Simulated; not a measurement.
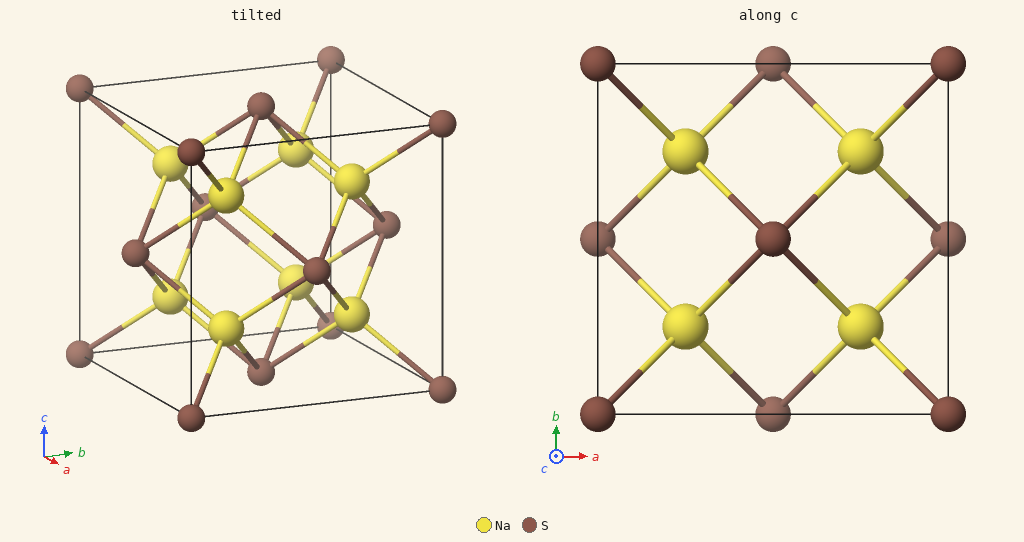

Structure drawing (ball-and-stick), viewed slightly off an axis and along the c axis. The lines enclose the conventional unit cell; boundary atoms appear with their images. Cell: a = 6.48 Å, b = 6.48 Å, c = 6.48 Å, α = 90.00°, β = 90.00°, γ = 90.00°.

Note that this is a structure as deposited in the Crystallography Open Database, scaled to 97.9 % of the listed volume, and that it hasn't been relaxed. It was run through an electronic-structure code as a DFT input.

Q: What structure is drawn here?

A: The structure is one of Na2S. Space group: Fm-3m (No. 225). Lattice: face-centred cubic. Type of structure: antifluorite. The cell comprises 4 formula units: 8 Na, 4 S. The Na atoms are each bonded to four S in a tetrahedral arrangement at about 2.8 Å. The coordination shell of S holds eight Na in a cubic arrangement at about 2.8 Å. The bonds build a three-dimensional framework.

Run with DFT, PAW plane waves, PBE and these settings: a 420 eV plane-wave basis, k-points about 0.24 Å⁻¹ apart, Methfessel-Paxton smearing of 0.015 eV, no spin polarisation.

Q: Is the electronic structure metallic or gapped?

A: A semiconductor at this level, with a gap of 2.58 eV on the k-mesh.

Q: Predict the Bader charges.

A: Na +0.81 e; S -1.61 e.

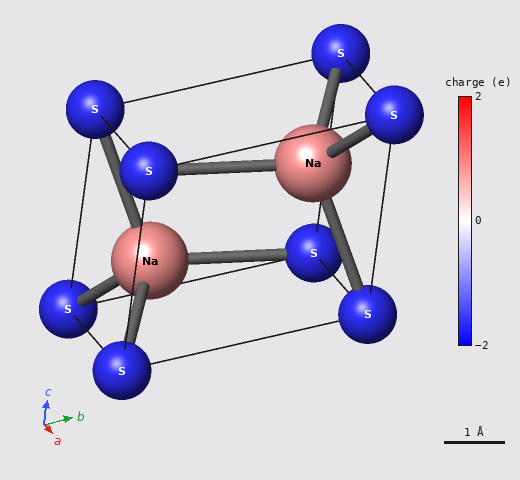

The atoms coloured by those charges. The run's cell of 3 atoms is drawn, so axes and origin can differ from the first picture.

Q: Is the structure in equilibrium?

A: No. All forces vanish to within 0.01 eV/Å. The pressure is 1.2 GPa, so the cell would expand.

Run time: the run behind this (3 atoms in its input) took 19 s (wall time) on one thread (processor not recorded). The program was a development build.
